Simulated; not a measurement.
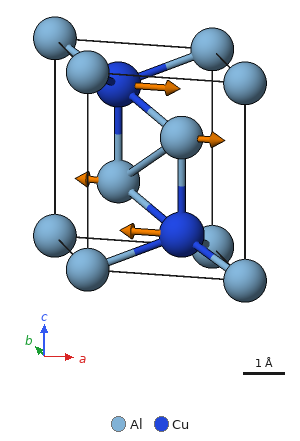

The lowest optical mode of a crystal of Al3Cu2, space group P-3m1 (No. 164), at the zone centre. Displacements are drawn as orange arrows; their common scale and sign are arbitrary. The picture is a ball-and-stick view of the cell of the calculation, seen slightly off an axis.

Computed with DFT LDA, scalar-relativistic, plane waves, PAW. Set-up: plane-wave cutoff 420 eV; k-point mesh 12 × 12 × 8; occupations fermi dirac; smearing width 0.15 eV; no spin polarisation.

The frequencies depend somewhat on the k-mesh and the smearing.

> Is this crystal at a minimum with respect to the drawn distortion?

Yes: this softest mode has a real frequency, and so have all others here. That speaks for this wave vector alone: the rest of the zone isn't judged here. This is the E_g mode (doubly degenerate; one member of the set is drawn) at 3.79 THz, the lowest optical level, Raman-active by symmetry. The Al (1a) atoms stay at rest; atoms of one kind move against one another, with no net shift of any sublattice; the kinetic energy is shared as Cu 87 %, Al 13 %.

Cost: a run of the LDA phonon calculation behind this took 5 min (wall time) on 2 threads of Arm Neoverse V1, with a peak memory of 2.2 GiB. Command: `dft run input.yaml --threads 2 --pin off --max-ram 7168MiB --backend cpu --events-out ev --progress --plain --runs-dir out`. The host was shared, and the program was a development build.
